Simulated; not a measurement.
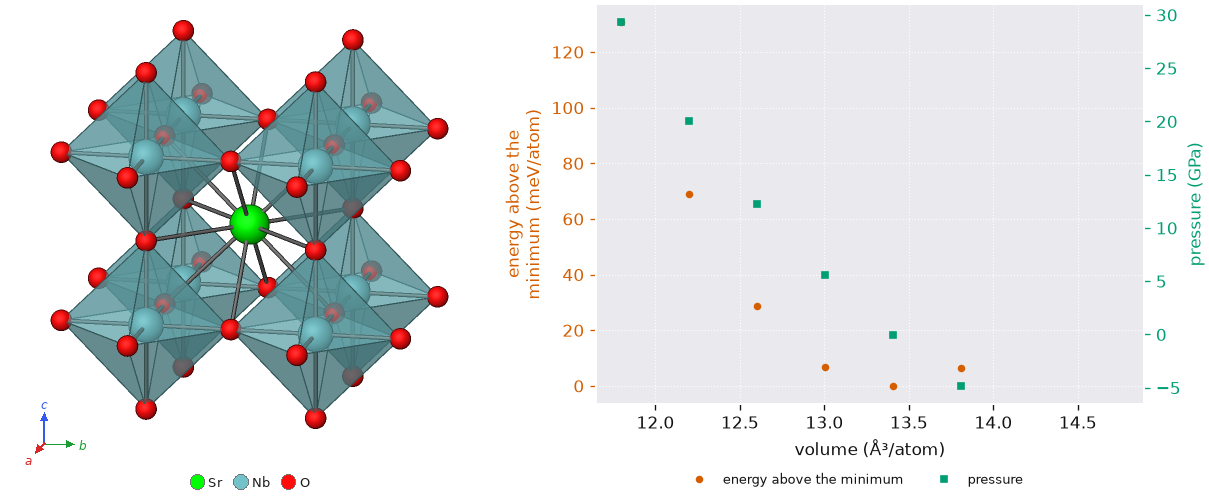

The picture above shows the energy above the minimum and pressure against volume for SrNbO₃, space group Pm-3m (No. 221). The conventional cell is drawn beside the plot.

Cell as given: a = 4.062 Å, b = 4.062 Å, c = 4.062 Å, α = 90.00°, β = 90.00°, γ = 90.00°; 5 atoms.

Calculation: third-order Birch-Murnaghan fit to density functional energies at scaled volumes of the given relaxed cell, shape and atoms relaxed at each volume (as far as symmetry leaves them free); energies count from the fitted minimum; plane waves with PAW datasets, Γ-centred k mesh. Level: PBE, no spin polarisation.

- wave cutoff: 420 eV
- k mesh: 10×10×10
- occupations: Gaussian
- smearing width: 0.1 eV

The points at volume 14.209 Å³/atom and 14.745 Å³/atom are left out of the plot. What values does the calculation give there?

```tsv
volume (Å³/atom)	energy above the minimum (meV/atom)	pressure (GPa)
14.209	23.8	-8.90
14.745	61.4	-13.39
```

Caveats: no spin polarisation, a magnetic state may lie lower.

Wall times with 5 atoms in the input, where recorded: PBE single point (7 runs), 4.2 to 5 s each; PBE cell relaxation, 20 s. They ran on one thread of Arm Neoverse V2. This isn't a like-for-like benchmark. The hosts were shared with other jobs. The program was a development build.
